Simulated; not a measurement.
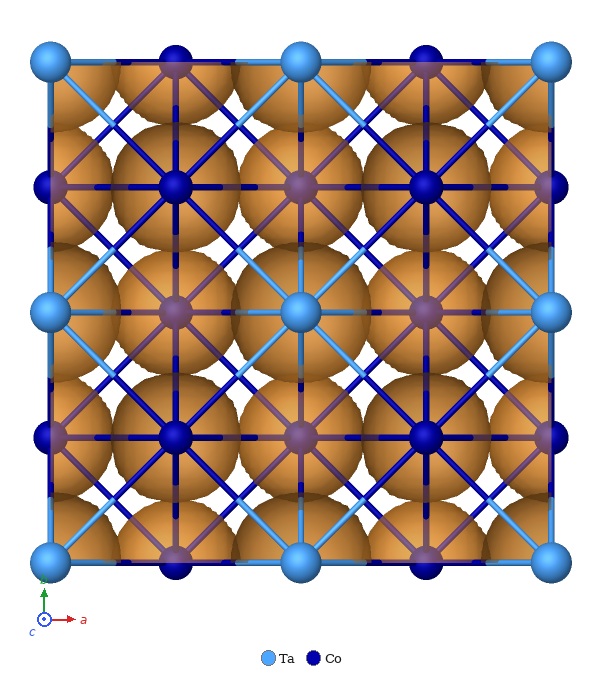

TaCo₃. Isosurface of the valence charge density (pseudo) at 1 e/Å³ (orange), seen along the c axis. Sticks mark near contacts.

Space group Pm-3m; computed pressure about 137 GPa in this cell; computed without spin polarisation.

These are results of an electronic-structure code, DFT, LDA, PAW with the program's default frozen-core files, scalar-relativistic, not measurements.

Core electrons are frozen (PAW), and the valence fields are smoothed inside the atomic spheres.

How is the density connected at this value?

Answer. At this value the density breaks into separate islands; it holds about 80 % of the electrons treated as valence (semicore included). It bridges none of the near contacts. It is pinched off along the shortest Ta–Co (2.30 Å) and Co–Co (2.30 Å) contacts. On the grid the lowest density along these lines, outside the cores, is 0.6 e/Å³ (Ta–Co, 2.30 Å) and 0.52 e/Å³ (Co–Co, 2.30 Å).

Does the calculation give a band gap?

Answer. It has no gap at the Fermi level at this level of theory.

Time and hardware: the run behind this (4 atoms in its input) needed 1.9 s (wall time) on 2 threads of Arm Neoverse V2, with a peak memory of 0.34 GiB. The host was shared, and the program was a development build.
